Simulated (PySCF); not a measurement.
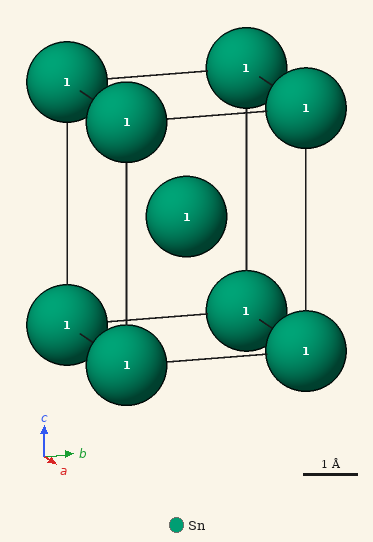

Fig. 1: The input geometry (spheres-only view of the cell 2 times as large as that of the calculation, set on its symmetry axes, seen slightly off an axis; atoms are numbered from 1 in the order of the input). An atom can appear more than once, as a periodic image.

Run report: Sn, charges calculation

Sn (Immm, 1 atom in the cell), computed with Kohn-Sham DFT of a periodic cell in Gaussian orbitals, PBE0(a), DZVP-MOLOPT-HYB/GTH-HYB (UZH), no spin polarisation (PySCF 2.14.0).

The structure derives from a Materials Project entry. It belongs to a series of runs on one base structure; here: exact exchange share = 1.

## Input file
```python
import json
import numpy as np
from pyscf.pbc import gto, scf, dft, df

cell = gto.Cell()
cell.a = '''
 -1.7265390000    1.7755470000    2.3383420000
  1.7265390000   -1.7755470000    2.3383420000
  1.7265390000    1.7755470000   -2.3383420000'''
cell.atom = '''
Sn   0.0000000000    0.0000000000    0.0000000000'''
cell.unit = 'A'
cell.basis = 'DZVP-MOLOPT-HYB-GTH-q4'
cell.pseudo = 'GTH-HYB-q4'
cell.ke_cutoff = 50  # hartree
cell.exp_to_discard = 0.02
cell.precision = 1e-08
cell.max_memory = 5880  # MB
cell.verbose = 4
cell.build()

res = {}
kpts = cell.make_kpts([4, 4, 4])
mf = dft.KRKS(cell, kpts, xc='1*HF + 0*GGA_X_PBE, GGA_C_PBE', exxdiv='ewald')
mf = mf.density_fit()
mf.with_df._cderi = 'cderi.h5'  # three-centre integrals saved by an earlier run on this cell, basis and mesh
mf.grids = dft.gen_grid.UniformGrids(cell)
mf = mf.smearing(sigma=0.00183747, method='fermi')  # hartree
mf.conv_tol = 1e-07
mf.max_cycle = 60

mf.kernel()
res.update(converged=bool(mf.converged), e_tot=mf.e_tot, nelec=cell.nelectron, nao=cell.nao, mesh=list(map(int, cell.mesh)), a=cell.lattice_vectors().tolist(), coords=cell.atom_coords().tolist(),
           mo_energy=[np.real(x).tolist() for x in mf.mo_energy], mo_occ=[np.real(x).tolist() for x in mf.mo_occ])
res.update(e_free=mf.e_free, e_zero=mf.e_zero)
res.update(kpts=cell.get_scaled_kpts(kpts).tolist())
res['parts'] = {k: float(np.real(v)) for k, v in mf.scf_summary.items() if np.isscalar(v)}
json.dump(res, open('results.json', 'w'))
if not mf.converged:
    raise SystemExit('SCF not converged')

print('levels (eV)')
for i, kp in enumerate(res['kpts'][:40]):
    print('k %7.4f %7.4f %7.4f  ' % tuple(kp), ' '.join('%.3f' % (x * 27.211386) for x in res['mo_energy'][i][:7]))

# Mulliken populations
dm, s = np.asarray(mf.make_rdm1()), np.asarray(mf.get_ovlp())
sites = cell.aoslice_by_atom()[:, 2:]
tot = np.einsum('kij,kji->i', dm, s).real / len(kpts)
res['mulliken'] = [cell.atom_charge(i) - tot[a0:a1].sum() for i, (a0, a1) in enumerate(sites)]
print('Mulliken charges', np.round(res['mulliken'], 5))
res['meta_lowdin'] = mf.mulliken_meta()[1].tolist()
res['done'] = True
json.dump(res, open('results.json', 'w'))
```

Run on 4 threads of Intel Xeon @ 2.70GHz, 189 GiB of memory available, shared host.

Command:
```bash
OMP_NUM_THREADS=4 python -u run.py > log
```

## Log
```
Discarded 0 diffused primitive functions, 0 contracted functions

PySCF version 2.14.0

[INPUT] verbose = 4
[INPUT] num. atoms = 1
[INPUT] num. electrons = 4
[INPUT] charge = 0
[INPUT] spin (= nelec alpha-beta = 2S) = 0
[INPUT] symmetry False subgroup None
[INPUT] Mole.unit = A
[INPUT] Symbol           X                Y                Z      unit          X                Y                Z       unit  Magmom
[INPUT]  1 Sn     0.000000000000   0.000000000000   0.000000000000 AA    0.000000000000   0.000000000000   0.000000000000 Bohr   0.0

nuclear repulsion = -3.99448252453532
number of shells = 3
number of NR pGTOs = 36
number of NR cGTOs = 13
basis = DZVP-MOLOPT-HYB-GTH-q4
ecp = {}
lattice vectors  a1 [-3.262685853, 3.355297551, 4.418825966]
                 a2 [3.262685853, -3.355297551, 4.418825966]
                 a3 [3.262685853, 3.355297551, -4.418825966]
dimension = 3
low_dim_ft_type = None
Cell volume = 193.497
exp_to_discard = 0.02
rcut = 31.876220693221004 (nimgs = [6 7 7])
precision = 1e-08
pseudo = GTH-HYB-q4
ke_cutoff = 50
    = [23 23 23] mesh (12167 PWs)

******** <class 'pyscf.pbc.scf.smearing.SmearingKRKS'> ********
method = SmearingKRKS
initial guess = minao
damping factor = 0
level_shift factor = 0
DIIS = <class 'pyscf.scf.diis.CDIIS'>
diis_start_cycle = 1
diis_space = 8
diis_damp = 0
SCF conv_tol = 1e-07
SCF conv_tol_grad = None
SCF max_cycles = 60
direct_scf = True
direct_scf_tol = 1e-13

******** PBC SCF flags ********
N kpts = 64
Exchange divergence treatment (exxdiv) = ewald
    madelung (= occupied orbital energy shift) = 0.1248275788917293
    Total energy shift due to Ewald probe charge = -1/2 * Nelec*madelung = -0.249655157783
Smearing method = fermi
DF object = <pyscf.pbc.df.df.GDF object>
XC functionals = 1*HF + 0*GGA_X_PBE, GGA_C_PBE
small_rho_cutoff = 0
Uniform grid, mesh = [23 23 23]
Set gradient conv threshold to 0.000316228

******** <class 'pyscf.pbc.df.rsdf_builder._RSNucBuilder'> ********
mesh = [9 9 9] (729 PWs)
ke_cutoff = 7.623309615151087
omega = 0.3517183476625682
exclude_d_aux = False
exclude_dd_block = True
j2c_eig_always = False
has_long_range = True
nelec by numeric integration = 4.000000000000012
init E= -3.65018546411131
    sigma = 0.00183747  Optimized mu = 0.266490159846  entropy = 0.248836658667
nelec by numeric integration = 4.000000000000021
    Total E(T) = -3.46893660101804  Free energy = -3.46939383091324  E0 = -3.46916521596564
cycle= 1 E= -3.46893660101804  delta_E= 0.181  |g|= 0.135  |ddm|= 16.1
    sigma = 0.00183747  Optimized mu = 0.221440703174  entropy = 0.165392285324
nelec by numeric integration = 4.000000000000025
    Total E(T) = -3.47131235387745  Free energy = -3.47161625723996  E0 = -3.4714643055587
cycle= 2 E= -3.47131235387745  delta_E= -0.00238  |g|= 0.0286  |ddm|=  1.7
    sigma = 0.00183747  Optimized mu = 0.241981432274  entropy = 0.165390809521
nelec by numeric integration = 3.999999999999998
    Total E(T) = -3.47137822881933  Free energy = -3.47168212947011  E0 = -3.47153017914472
cycle= 3 E= -3.47137822881933  delta_E= -6.59e-05  |g|= 0.00672  |ddm|= 0.27
    sigma = 0.00183747  Optimized mu = 0.238405828002  entropy = 0.165390801735
nelec by numeric integration = 4.0000000000000195
    Total E(T) = -3.47138511473411  Free energy = -3.47168901537057  E0 = -3.47153706505234
cycle= 4 E= -3.47138511473411  delta_E= -6.89e-06  |g|= 0.00162  |ddm|= 0.109
    sigma = 0.00183747  Optimized mu = 0.239191253233  entropy = 0.165386870413
nelec by numeric integration = 4.000000000000018
    Total E(T) = -3.47138573893801  Free energy = -3.47168963235079  E0 = -3.4715376856444
cycle= 5 E= -3.47138573893801  delta_E= -6.24e-07  |g|= 0.000363  |ddm|= 0.0443
    sigma = 0.00183747  Optimized mu = 0.239011734182  entropy = 0.163677003395
nelec by numeric integration = 4.000000000000022
    Total E(T) = -3.47143444725121  Free energy = -3.47173519883464  E0 = -3.47158482304293
cycle= 6 E= -3.47143444725121  delta_E= -4.87e-05  |g|= 0.00248  |ddm|= 0.369
    sigma = 0.00183747  Optimized mu = 0.239018123407  entropy = 0.165370611333
nelec by numeric integration = 4.000000000000018
    Total E(T) = -3.47138622956622  Free energy = -3.47169009310343  E0 = -3.47153816133482
cycle= 7 E= -3.47138622956622  delta_E= 4.82e-05  |g|= 0.000307  |ddm|= 0.348
    sigma = 0.00183747  Optimized mu = 0.23902406947  entropy = 0.164917668126
nelec by numeric integration = 4.000000000000018
    Total E(T) = -3.4713992843497  Free energy = -3.47170231561735  E0 = -3.47155079998353
cycle= 8 E= -3.4713992843497  delta_E= -1.31e-05  |g|= 0.0019  |ddm|= 0.186
    sigma = 0.00183747  Optimized mu = 0.239034950941  entropy = 0.165390776648
nelec by numeric integration = 4.000000000000018
    Total E(T) = -3.47138566264081  Free energy = -3.47168956323117  E0 = -3.47153761293599
cycle= 9 E= -3.47138566264081  delta_E= 1.36e-05  |g|= 5.86e-05  |ddm|= 0.203
    sigma = 0.00183747  Optimized mu = 0.239035492787  entropy = 0.165369661908
nelec by numeric integration = 4.000000000000018
    Total E(T) = -3.47138626796408  Free energy = -3.47169012975675  E0 = -3.47153819886041
cycle= 10 E= -3.47138626796408  delta_E= -6.05e-07  |g|= 0.000284  |ddm|= 0.0419
    sigma = 0.00183747  Optimized mu = 0.239035696249  entropy = 0.165390311842
nelec by numeric integration = 4.000000000000018
    Total E(T) = -3.47138567732653  Free energy = -3.47168957706283  E0 = -3.47153762719468
cycle= 11 E= -3.47138567732653  delta_E= 5.91e-07  |g|= 4.56e-05  |ddm|= 0.0365
    sigma = 0.00183747  Optimized mu = 0.239035466245  entropy = 0.165390809142
nelec by numeric integration = 4.000000000000018
    Total E(T) = -3.47138566315427  Free energy = -3.47168956380434  E0 = -3.47153761347931
cycle= 12 E= -3.47138566315427  delta_E= 1.42e-08  |g|= 2.74e-06  |ddm|= 0.00654
    sigma = 0.00183747  Optimized mu = 0.239035373634  entropy = 0.165390711517
```

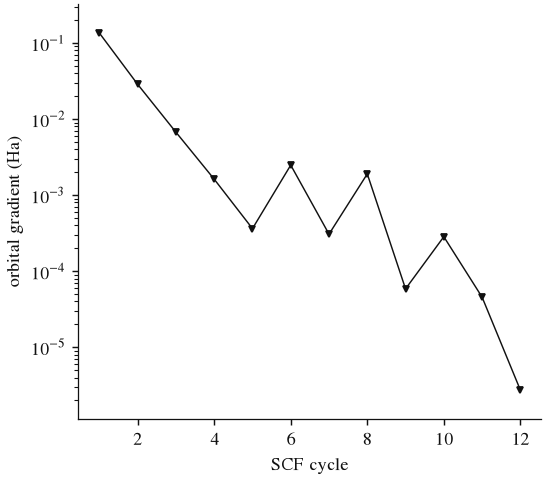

Fig. 2: Convergence of the self-consistent field: orbital gradient against the SCF cycle. The residual falls unevenly and jumps up by a factor of two or more 3 times on the way down.

```
nelec by numeric integration = 4.000000000000018
    Total E(T) = -3.47138566597273  Free energy = -3.47168956644342  E0 = -3.47153761620807
Extra cycle  E= -3.47138566597273  delta_E= -2.82e-09  |g|= 2.63e-05  |ddm|= 0.00275
converged SCF energy = -3.47138566597273
levels (eV)
k  0.0000  0.0000  0.0000   -11.834 18.013 18.241 18.677 22.610 23.461 23.651
k -0.0000 -0.0000  0.2500   -9.530 11.950 13.399 13.776 18.588 20.549 30.002
k -0.0000 -0.0000  0.5000   -2.942 -0.739 10.928 11.416 15.830 15.919 35.565
k -0.0000 -0.0000  0.7500   -9.530 11.950 13.399 13.776 18.588 20.549 30.002
k -0.0000  0.2500 -0.0000   -10.020 9.276 15.993 16.894 23.003 23.356 25.302
k -0.0000  0.2500  0.2500   -5.246 1.020 8.594 12.834 18.211 24.931 28.374
k -0.0000  0.2500  0.5000   -5.517 0.986 8.772 13.010 18.281 25.380 28.854
k -0.0000  0.2500  0.7500   -10.097 8.726 16.674 17.043 23.422 23.931 24.847
k -0.0000  0.5000 -0.0000   -5.281 -2.430 15.102 16.311 21.077 21.249 23.538
k  0.0000  0.5000  0.2500   -6.964 3.254 6.530 15.575 21.724 26.278 27.390
k -0.0000  0.5000  0.5000   -5.687 -2.578 15.685 16.687 21.807 21.887 23.383
k  0.0000  0.5000  0.7500   -6.964 3.254 6.530 15.575 21.724 26.278 27.390
k -0.0000  0.7500 -0.0000   -10.020 9.276 15.993 16.894 23.003 23.356 25.302
k -0.0000  0.7500  0.2500   -10.097 8.726 16.674 17.043 23.422 23.931 24.847
k  0.0000  0.7500  0.5000   -5.517 0.986 8.772 13.010 18.281 25.380 28.854
k -0.0000  0.7500  0.7500   -5.246 1.020 8.594 12.834 18.211 24.931 28.374
k  0.2500 -0.0000  0.0000   -10.097 8.726 16.674 17.043 23.422 23.931 24.847
k  0.2500 -0.0000  0.2500   -5.517 0.986 8.772 13.010 18.281 25.380 28.854
k  0.2500 -0.0000  0.5000   -5.246 1.020 8.594 12.834 18.211 24.931 28.374
k  0.2500 -0.0000  0.7500   -10.020 9.276 15.993 16.894 23.003 23.356 25.302
k  0.2500  0.2500  0.0000   -6.964 3.254 6.530 15.575 21.724 26.278 27.390
k  0.2500  0.2500  0.2500   -2.286 1.950 2.270 3.782 24.776 27.134 27.351
k  0.2500  0.2500  0.5000   -6.964 3.254 6.530 15.575 21.724 26.278 27.390
k  0.2500  0.2500  0.7500   -9.289 12.447 12.448 13.339 18.162 21.006 30.250
k  0.2500  0.5000 -0.0000   -5.246 1.020 8.594 12.834 18.211 24.931 28.374
k  0.2500  0.5000  0.2500   -5.517 0.986 8.772 13.010 18.281 25.380 28.854
k  0.2500  0.5000  0.5000   -4.997 0.380 9.898 12.444 17.679 23.403 28.208
k  0.2500  0.5000  0.7500   -4.863 0.882 9.722 11.606 17.033 24.591 27.800
k  0.2500  0.7500 -0.0000   -9.530 11.950 13.399 13.776 18.588 20.549 30.002
k  0.2500  0.7500  0.2500   -7.352 4.185 8.012 14.983 20.706 27.057 28.272
k  0.2500  0.7500  0.5000   -1.973 1.819 2.613 4.271 22.761 25.299 25.886
k  0.2500  0.7500  0.7500   -7.040 4.167 8.279 14.392 20.292 26.220 27.609
k  0.5000 -0.0000  0.0000   -5.687 -2.578 15.685 16.687 21.807 21.887 23.383
k  0.5000 -0.0000  0.2500   -6.964 3.254 6.530 15.575 21.724 26.278 27.390
k  0.5000 -0.0000  0.5000   -5.281 -2.430 15.102 16.311 21.077 21.249 23.538
k  0.5000 -0.0000  0.7500   -6.964 3.254 6.530 15.575 21.724 26.278 27.390
k  0.5000  0.2500  0.0000   -5.517 0.986 8.772 13.010 18.281 25.380 28.854
k  0.5000  0.2500  0.2500   -5.246 1.020 8.594 12.834 18.211 24.931 28.374
k  0.5000  0.2500  0.5000   -4.863 0.882 9.722 11.606 17.033 24.591 27.800
k  0.5000  0.2500  0.7500   -4.997 0.380 9.898 12.444 17.679 23.403 28.208
Mulliken charges [-0.]
 ** Mulliken pop on meta-lowdin orthogonal AOs **
 ** Mulliken pop  **
pop of  0 Sn 5s           1.56719
pop of  0 Sn 6s           0.00379
pop of  0 Sn 5px          0.47941
pop of  0 Sn 5py          0.48010
pop of  0 Sn 5pz          0.47942
pop of  0 Sn 6px          0.27657
pop of  0 Sn 6py          0.27575
pop of  0 Sn 6pz          0.26788
pop of  0 Sn 5dxy         0.04492
pop of  0 Sn 5dyz         0.02863
pop of  0 Sn 5dz^2        0.02936
pop of  0 Sn 5dxz         0.03797
pop of  0 Sn 5dx2-y2      0.02901
 ** Mulliken atomic charges  **
charge of    0Sn =     -0.00000
```

## Results in brief

```csv
quantity,value
outcome,converged
space group (tolerance 0.01 Å),Immm (71)
electrons treated,4
free energy,−94.4695 eV
total energy,−94.4612 eV
Fermi energy,6.504 eV
gap on the k-point mesh,none (metallic)
wall time,7.6 min (CPU time 32 min)
peak memory,0.76 GiB
```

## Remarks

Points of doubt noted for this run: coarse mesh; mesh coarse for exact exchange. The k-point mesh is coarse for a cell of this size, so the results may not be converged.
